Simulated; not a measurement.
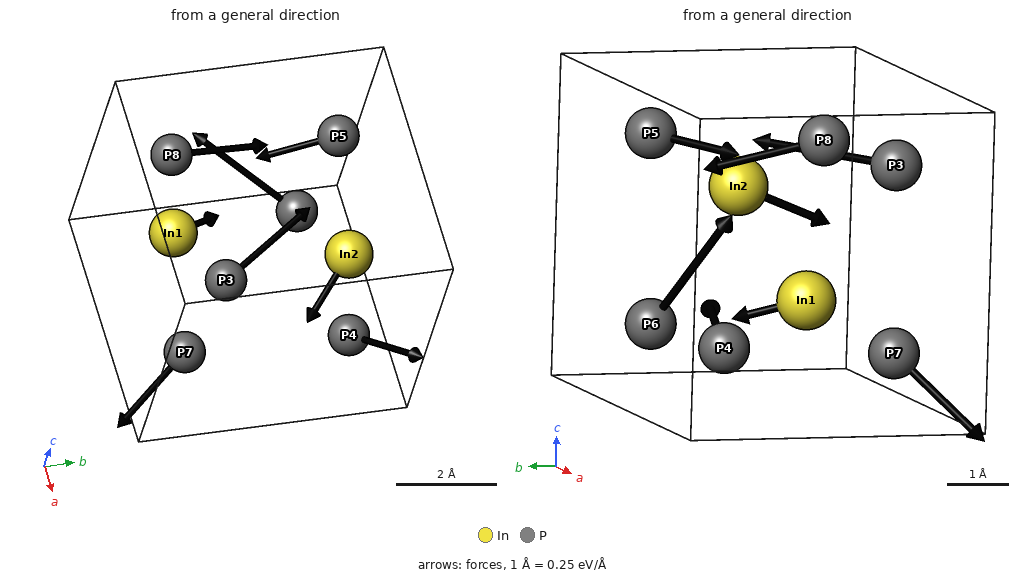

A spheres-only rendering, viewed from two general directions. The wireframe shows the simulation cell. The arrows are the computed forces on the atoms.

System: InP₃. Level of theory and settings: unnamed code, DFT r2SCAN, scalar-relativistic, plane waves, PAW, wavefunction cutoff 500 eV, k-points on a 6×6×6 grid, Gaussian smearing of 0.15 eV, no spin polarisation.

Q: Are the atoms in equilibrium?

A: No. The atoms still feel forces of up to about 0.61 eV/Å, far above a usual threshold of 0.01 to 0.03 eV/Å.

Q: Where does the largest force act?

A: P6, about 0.61 eV/Å.

Q: Average the force magnitudes by element.

A: Mean magnitudes: about In 0.26 eV/Å, P 0.46 eV/Å.

It goes back to a structure as deposited in the Crystallography Open Database. The cell was then strained or its atoms displaced on purpose. It was the input of a calculation with the program.

Run time: the r2SCAN single point behind this (8 atoms in its input) took 45 s on 2 threads of virtual AMD Turin (Zen 5), with a peak memory of 1.1 GiB. The host was shared, and the program was a development build.
